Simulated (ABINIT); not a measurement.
## Single-point calculation of GaAs

The run: single-point calculation of GaAs (F-43m, 2 atoms in the cell). Method and program: Kohn-Sham DFT of a periodic cell, r2SCAN, unnamed-code PAW PBE default generated set, frozen core, no spin polarisation (ABINIT 10.8.3).

The structure derives from an entry of the Crystallography Open Database.

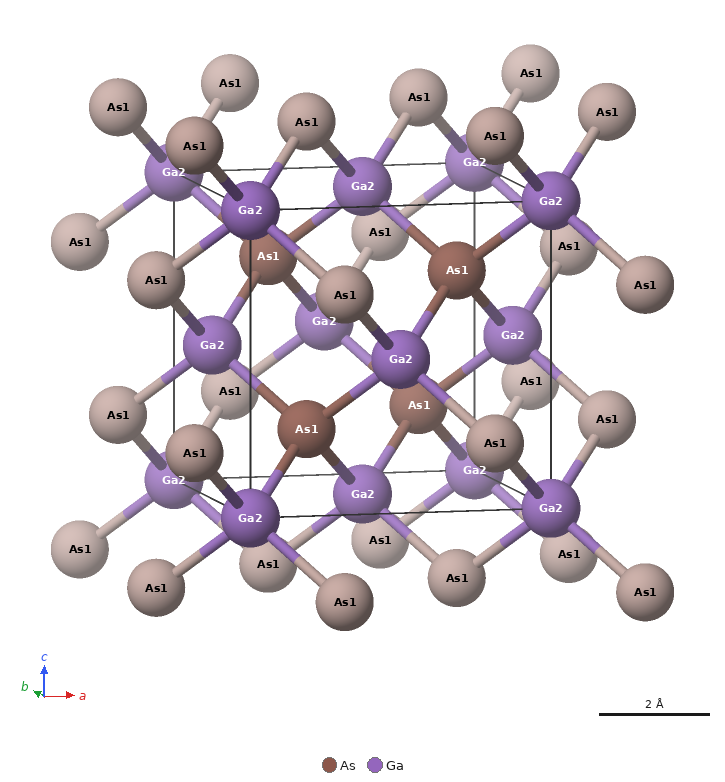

Figure 1. The input geometry (ball-and-stick view of the cell 4 times as large as that of the calculation, set on its symmetry axes, seen slightly off an axis; neighbours outside the cell are drawn fainter; atoms are numbered from 1 in the order of the input). Near neighbours in the crystal (not all of them lie inside the picture): As has 4 Ga at 2.45 Å; Ga has 4 As at 2.45 Å.

Input file
```
# Pseudopotentials
pp_dirpath "./"
pseudos "As.GGA_PBE-dft.xml, Ga.GGA_PBE-dft.xml"

# Structure
acell 3.9977696088 3.9977696088 3.9977696088 Angstrom
rprim
     0.0000000000     0.7071067812     0.7071067812
     0.7071067812     0.0000000000     0.7071067812
     0.7071067812     0.7071067812     0.0000000000
ntypat 2
znucl 33 31
natom 2
typat 1 2
xcart
     8.0129584431     8.0129584431     8.0129584431
     0.0000000000     0.0000000000     0.0000000000

# Plane-wave basis
ecut 489.804952 eV
pawecutdg 36.0
pawovlp 30

# k points
kptopt 1
ngkpt 8 8 8
nshiftk 1
shiftk 0.0 0.0 0.0

# Exchange and correlation
ixc -497498
usekden 1
pawxcdev 0

# Bands and occupations
nband 18
occopt 3
tsmear 0.05 eV

# SCF cycle
nstep 100
tolvrs 1.0e-7

# Output
iomode 3
prtwf 0
prteig 0
prtebands 0
enunit 1
prtden 1
prtvha 1
prtvclmb 1
prtpot 1
```

Command:
```bash
mpirun --bind-to none -np 4 abinit run.abi > log 2>&1
```

The program's output
```
.Version 10.8.3 of ABINIT
 Symmetries : space group F-4 3 m (#216); Bravais cF (face-center cubic)
================================================================================
 Values of the parameters that define the memory need of the present run
     intxc =       0    ionmov =       0      iscf =      17    lmnmax =      30
     lnmax =       8     mgfft =      30  mpssoang =       4    mqgrid =    3001
     natom =       2  nloc_mem =       2    nspden =       1   nspinor =       1
    nsppol =       1      nsym =      24    n1xccc =       1    ntypat =       2
    occopt =       3   xclevel =       2
       mpw =        1126          nfft =       27000          nkpt =          29
Pmy_natom=         1
 PAW method is used; the additional fine FFT grid is defined by:
   mgfftf=        45    nfftf =     91125
================================================================================
================================================================================

--------------------------------------------------------------------------------
------------- Echo of variables that govern the present computation ------------
--------------------------------------------------------------------------------
 -outvars: echo values of preprocessed input variables --------
            acell      7.5546896751E+00  7.5546896751E+00  7.5546896751E+00 Bohr
              amu      7.49215900E+01  6.97230000E+01
             ecut      1.80000000E+01 Hartree
           enunit           1
              ixc     -497498
         kptrlatt        8    0    0      0    8    0      0    0    8
          kptrlen      6.04375174E+01
            natom           2
            nband          18
            ngfft          30      30      30
          ngfftdg          45      45      45
             nkpt          29
            nstep         100
             nsym          24
           ntypat           2
           occopt           3
        pawecutdg      3.60000000E+01 Hartree
          pawovlp      3.0000000000E+01
         pawxcdev           0
        prtebands           0
           prteig           0
          prtkden           1
           prtpot           1
         prtvclmb           1
           prtvha           1
            prtwf           0
            rprim      0.0000000000E+00  7.0710678120E-01  7.0710678120E-01
                       7.0710678120E-01  0.0000000000E+00  7.0710678120E-01
                       7.0710678120E-01  7.0710678120E-01  0.0000000000E+00
          spgroup         216
           tolvrs      1.00000000E-07
           tsmear      1.83746611E-03 Hartree
            typat      1  2
          usekden           1
           useylm           1
           xangst      4.2402749971E+00  4.2402749971E+00  4.2402749971E+00
                      -2.9619748803E-09 -2.9619748803E-09 -2.9619748803E-09
            xcart      8.0129584431E+00  8.0129584431E+00  8.0129584431E+00
                      -5.5973213156E-09 -5.5973213156E-09 -5.5973213156E-09
             xred      7.4999999948E-01  7.4999999948E-01  7.4999999948E-01
                      -5.2390025651E-10 -5.2390025651E-10 -5.2390025651E-10
            znucl       33.00000   31.00000

================================================================================

 chkinp: Checking input parameters for consistency.

================================================================================
== DATASET  1 ==================================================================

--- !DatasetInfo
iteration_state: {dtset: 1, }
dimensions: {natom: 2, nkpt: 29, mband: 18, nsppol: 1, nspinor: 1, nspden: 1, mpw: 1126, }
cutoff_energies: {ecut:  18.0, pawecutdg:  36.0, }
electrons: {nelect:   2.80000000E+01, charge:   0.00000000E+00, occopt:   3.00000000E+00, tsmear:   1.83746611E-03, }
meta: {optdriver: 0, ionmov: 0, optcell: 0, iscf: 17, paral_kgb: 0, }
...

 Real(R)+Recip(G) space primitive vectors, cartesian coordinates (Bohr,Bohr^-1):
 R(1)=  0.0000000  5.3419723  5.3419723  G(1)= -0.0935984  0.0935984  0.0935984
 R(2)=  5.3419723  0.0000000  5.3419723  G(2)=  0.0935984 -0.0935984  0.0935984
 R(3)=  5.3419723  5.3419723  0.0000000  G(3)=  0.0935984  0.0935984 -0.0935984
 Unit cell volume ucvol=  3.0488418E+02 bohr^3
 Angles (23,13,12)=  6.00000000E+01  6.00000000E+01  6.00000000E+01 degrees

 Coarse grid specifications (used for wave-functions):

 getcut: wavevector=  0.0000  0.0000  0.0000  ngfft=  30  30  30
         ecut(hartree)=     18.000   => boxcut(ratio)=   2.08154

 Fine grid specifications (used for densities):

 getcut: wavevector=  0.0000  0.0000  0.0000  ngfft=  45  45  45
         ecut(hartree)=     36.000   => boxcut(ratio)=   2.15635

--- Pseudopotential description ------------------------------------------------
- pspini: atom type   1  psp file is ./As.GGA_PBE-dft.xml
 Pseudopotential format is: paw10
 basis_size (lnmax)=  8 (lmn_size= 30), orbitals=   0   0   1   1   2   2   2   3
 Spheres core radius: rc_sph= 2.63805767
 Shapefunction is NUMERIC type: directly read from atomic data file
 Radius for shape functions =  2.63805767
 Compensation charge density is not taken into account in XC energy/potential

- pspini: atom type   2  psp file is ./Ga.GGA_PBE-dft.xml
 Pseudopotential format is: paw10
 basis_size (lnmax)=  8 (lmn_size= 30), orbitals=   0   0   1   1   2   2   2   3
 Spheres core radius: rc_sph= 2.63805767
 Shapefunction is NUMERIC type: directly read from atomic data file
 Radius for shape functions =  2.63805767
 Compensation charge density is not taken into account in XC energy/potential

   1.96149625E+03                                ecore*ucvol(ha*bohr**3)
--------------------------------------------------------------------------------

================================================================================

--- !BeginCycle
iteration_state: {dtset: 1, }
solver: {iscf: 17, nstep: 100, nline: 4, wfoptalg: 10, }
tolerances: {tolvrs: 1.00E-07, }
...

     iter   Etot(hartree)      deltaE(h)  residm     nres2
 ETOT  1  -177.92555926228    -1.779E+02 3.123E+00 2.571E+00
 ETOT  2  -178.67033899783    -7.448E-01 4.126E-01 1.072E+00
 ETOT  3  -178.66826208230     2.077E-03 5.939E-02 1.647E-01
 ETOT  4  -178.66805966112     2.024E-04 3.125E-02 2.651E-02
 ETOT  5  -178.66801237109     4.729E-05 8.650E-03 7.370E-03
 ETOT  6  -178.66803343782    -2.107E-05 5.733E-03 6.205E-04
 ETOT  7  -178.66802881726     4.621E-06 4.128E-03 9.615E-05
 ETOT  8  -178.66802867991     1.373E-07 1.489E-03 1.857E-05
 ETOT  9  -178.66802866487     1.504E-08 1.697E-03 1.131E-06
 ETOT 10  -178.66802866192     2.952E-09 5.024E-04 2.803E-07
 ETOT 11  -178.66802866166     2.560E-10 5.496E-04 2.827E-08

 At SCF step   11       nres2   =  2.83E-08 < tolvrs=  1.00E-07 =>converged.

Result for kinetic energy density :

--------------------------------------------------------------------------------
 Total kinetic energy density [Ha/Bohr^3]
)     Maximum=    2.4791E-01  at reduced coord.    0.1111    0.9778    0.9778
)     Minimum=    2.4341E-04  at reduced coord.    0.0000    0.0000    0.0000
   Integrated=    8.0330E+00
--------------------------------------------------------------------------------

 Cartesian components of stress tensor (hartree/bohr^3)
  sigma(1 1)= -1.46447254E-05  sigma(3 2)=  0.00000000E+00
  sigma(2 2)= -1.46447254E-05  sigma(3 1)=  0.00000000E+00
  sigma(3 3)= -1.46447254E-05  sigma(2 1)=  0.00000000E+00

--- !ResultsGS
iteration_state: {dtset: 1, }
comment   : Summary of ground state results
lattice_vectors:
- [  0.0000000,   5.3419723,   5.3419723, ]
- [  5.3419723,   0.0000000,   5.3419723, ]
- [  5.3419723,   5.3419723,   0.0000000, ]
lattice_lengths: [   7.55469,    7.55469,    7.55469, ]
lattice_angles: [ 60.000,  60.000,  60.000, ] # degrees, (23, 13, 12)
lattice_volume:   3.0488418E+02
convergence: {deltae:  2.560E-10, res2:  2.827E-08, residm:  5.496E-04, diffor: null, }
etotal    :  -1.78668029E+02
entropy   :   0.00000000E+00
fermie    :   8.14892285E-02
cartesian_stress_tensor: # hartree/bohr^3
- [ -1.46447254E-05,   0.00000000E+00,   0.00000000E+00, ]
- [  0.00000000E+00,  -1.46447254E-05,   0.00000000E+00, ]
- [  0.00000000E+00,   0.00000000E+00,  -1.46447254E-05, ]
pressure_GPa:   4.3086E-01
xred      :
- [  7.5000E-01,   7.5000E-01,   7.5000E-01, As]
- [ -5.2390E-10,  -5.2390E-10,  -5.2390E-10, Ga]
cartesian_forces: # hartree/bohr
- [ -0.00000000E+00,  -0.00000000E+00,  -0.00000000E+00, ]
- [ -0.00000000E+00,  -0.00000000E+00,  -0.00000000E+00, ]
force_length_stats: {min:   0.00000000E+00, max:   0.00000000E+00, mean:   0.00000000E+00, }
...

 Integrated electronic density in atomic spheres:
 ------------------------------------------------
 Atom  Sphere_radius  Integrated_density
    1        2.63806         14.34189710
    2        2.63806         12.35499962

================================================================================

 ----iterations are completed or convergence reached----

 Mean square residual over all n,k,spin=   25.868E-07; max=  54.961E-05
 reduced coordinates (array xred) for    2 atoms
       0.749999999476      0.749999999476      0.749999999476
      -0.000000000524     -0.000000000524     -0.000000000524
 rms dE/dt=  0.0000E+00; max dE/dt=  0.0000E+00; dE/dt below (all hartree)
    1       0.000000000000      0.000000000000      0.000000000000
    2       0.000000000000      0.000000000000      0.000000000000

 cartesian coordinates (angstrom) at end:
    1      4.24027499712465     4.24027499712465     4.24027499712465
    2     -0.00000000296197    -0.00000000296197    -0.00000000296197

 cartesian forces (hartree/bohr) at end:
    1     -0.00000000000000    -0.00000000000000    -0.00000000000000
    2     -0.00000000000000    -0.00000000000000    -0.00000000000000
 frms,max,avg= 0.0000000E+00 0.0000000E+00   0.000E+00  0.000E+00  0.000E+00 h/b

 cartesian forces (eV/Angstrom) at end:
    1     -0.00000000000000    -0.00000000000000    -0.00000000000000
    2     -0.00000000000000    -0.00000000000000    -0.00000000000000
 frms,max,avg= 0.0000000E+00 0.0000000E+00   0.000E+00  0.000E+00  0.000E+00 e/A
 length scales=  7.554689675109  7.554689675109  7.554689675109 bohr
              =  3.997769608800  3.997769608800  3.997769608800 angstroms
 Fermi (or HOMO) energy (eV) =   2.21743   Average Vxc (eV)=  -9.72402
 Eigenvalues (   eV  ) for nkpt=  29  k points:
 kpt#   1, nband= 18, wtk=  0.00195, kpt=  0.0000  0.0000  0.0000 (reduced coord)
 -34.17229  -34.17229  -34.17229  -34.15976  -34.15976  -13.57524  -13.57524  -13.57524
 -13.48649  -13.48649  -11.52527    1.68256    1.68256    1.68256    2.69491    5.73290
   5.73290    5.73290
 prteigrs : prtvol=0 or 1, do not print more k-points.

--- !EnergyTerms
iteration_state     : {dtset: 1, }
comment             : Components of total free energy in Hartree
kinetic             :  8.03297777714971E+00
hartree             :  7.26777045944439E+01
xc                  : -5.02153137810105E+00
Ewald energy        : -9.91764168196967E+01
psp_core            :  6.43357829485587E+00
local_psp           : -1.50478595524767E+02
PAW spherical_terms : -1.11357703678465E+01
internal            : -1.78668053423962E+02
'-kT*entropy'       : -1.15594599595291E-08
total_energy        : -1.78668053435521E+02
total_energy_eV     : -4.86180541185154E+03
...

--- !EnergyTermsDC
iteration_state     : {dtset: 1, }
comment             : '"Double-counting" decomposition of free energy'
band_energy         : -1.86385904291502E+01
Ewald energy        : -9.91764168196967E+01
psp_core            :  6.43357829485587E+00
xc_dc               : -7.26850173063339E+01
PAW spherical_terms :  5.39841761022161E+00
internal            : -1.78668028650103E+02
'-kT*entropy'       : -1.15594599595291E-08
total_energy_dc     : -1.78668028661663E+02
total_energy_dc_eV  : -4.86180473772051E+03
...

--- !EnergyTermsWithPAWCore
iteration_state     : {dtset: 1, }
comment             : 'Components of total free energy, including PAW core contributions'
Total energy        : -4.15701374760894E+03
Total energy DC     : -4.15701372283508E+03
Total energy (eV)   : -1.13118106716040E+05
Total energy DC (eV): -1.13118106041909E+05
...

 Cartesian components of stress tensor (hartree/bohr^3)
  sigma(1 1)= -1.46447254E-05  sigma(3 2)=  0.00000000E+00
  sigma(2 2)= -1.46447254E-05  sigma(3 1)=  0.00000000E+00
  sigma(3 3)= -1.46447254E-05  sigma(2 1)=  0.00000000E+00

-Cartesian components of stress tensor (GPa)         [Pressure=  4.3086E-01 GPa]
- sigma(1 1)= -4.30862696E-01  sigma(3 2)=  0.00000000E+00
- sigma(2 2)= -4.30862696E-01  sigma(3 1)=  0.00000000E+00
- sigma(3 3)= -4.30862696E-01  sigma(2 1)=  0.00000000E+00

== END DATASET(S) ==============================================================
================================================================================

 -outvars: echo values of variables after computation  --------
            acell      7.5546896751E+00  7.5546896751E+00  7.5546896751E+00 Bohr
           etotal     -1.7866802866E+02
            fcart     -0.0000000000E+00 -0.0000000000E+00 -0.0000000000E+00
                      -0.0000000000E+00 -0.0000000000E+00 -0.0000000000E+00
            rprim      0.0000000000E+00  7.0710678120E-01  7.0710678120E-01
                       7.0710678120E-01  0.0000000000E+00  7.0710678120E-01
                       7.0710678120E-01  7.0710678120E-01  0.0000000000E+00
           strten     -1.4644725379E-05 -1.4644725379E-05 -1.4644725379E-05
                       0.0000000000E+00  0.0000000000E+00  0.0000000000E+00
           xangst      4.2402749971E+00  4.2402749971E+00  4.2402749971E+00
                      -2.9619748803E-09 -2.9619748803E-09 -2.9619748803E-09
             xred      7.4999999948E-01  7.4999999948E-01  7.4999999948E-01
                      -5.2390025651E-10 -5.2390025651E-10 -5.2390025651E-10
 Calculation completed.
```

Key numbers

- outcome: converged
- space group (tolerance 0.01 Å): F-43m (216)
- electrons treated: 28
- free energy: −4861.8047 eV
- Fermi energy: 2.217 eV
- gap on the k-point mesh: 1.01 eV
- pressure: 0.43 GPa
- largest force (length of the vector): under 0.001 eV/Å
- hardware: 4 threads of Intel Xeon @ 2.90GHz (Ice Lake), 32 GiB of memory available, shared host
- wall time: 59 s (CPU time 3.9 min)
- peak memory: 1 GiB
